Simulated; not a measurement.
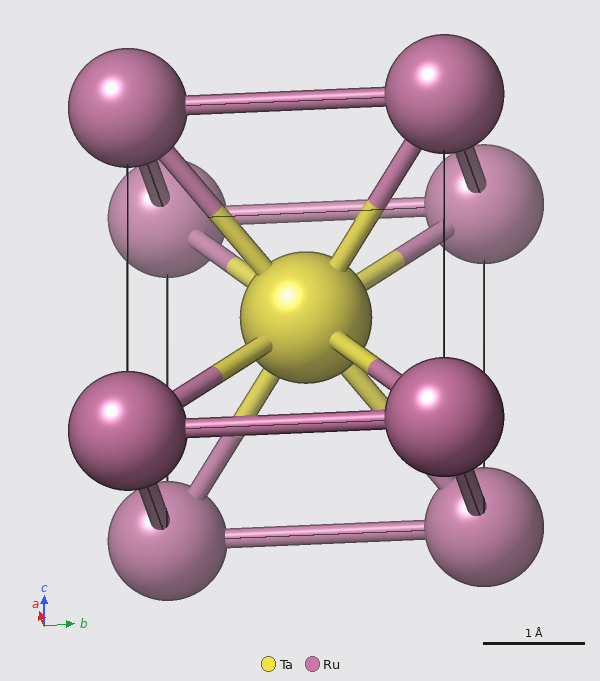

The crystal in a ball-and-stick representation, seen from a general direction. The lines enclose the simulation cell; boundary atoms appear with their images.

Input for the calculation:
```yaml
crystal:
  lattice:
    - [3.187, 0.0, 0.0]
    - [0.0, 3.187, 0.0]
    - [0.0, 0.0, 3.44196]
  atoms:
    - { symbol: Ta, position: [0.5, 0.5, 0.5] }
    - { symbol: Ru, position: [0.0, 0.0, 0.0] }
basis:
  ecutwfc: 500
kpoints:
  mp_grid: { grid: [16, 16, 16] }
hamiltonian:
  xc: r2scan
scf:
  occupations: { method: gaussian, width: 0.15 }
output:
  forces: true
  stress: true
  eigenvalues: true
  write_density: true
  write_potential: true
  elf: true
  volumetric_format: npy
```
Run as:
```sh
dft run input.yaml --threads 1 --pin off --max-ram 2560MiB --backend cpu --events-out ev --progress --plain --runs-dir out
```

Calculation details: DFT r2SCAN, scalar-relativistic, plane waves, PAW; plane-wave cutoff 500 eV, a 16×16×16 grid in reciprocal space, Gaussian smearing of 0.15 eV, no spin polarisation.

**Does it come out as a metal, or with a gap?**

No gap: in this calculation bands cross the Fermi level.

**What pressure does the calculation give for this cell?**

The computed pressure is -22.9 GPa (stretched: it would shrink). The stress isn't hydrostatic: its largest component is 24.6 GPa in size.

The initial geometry was a structure as deposited in the Crystallography Open Database. The cell was then strained or its atoms displaced on purpose. It went into a calculation with the program.

At this level of theory the cell isn't at rest (stretched, at -23 GPa), so its distances can differ from those at equilibrium, the more so the softer the solid.

Time and hardware: the r2SCAN single point behind this (2 atoms in its input) took 24 s (wall time) on one thread of Intel Xeon Platinum 8488C (Sapphire Rapids), with a peak memory of 0.62 GiB. The host was shared, so the time is rough. The program was a development build.
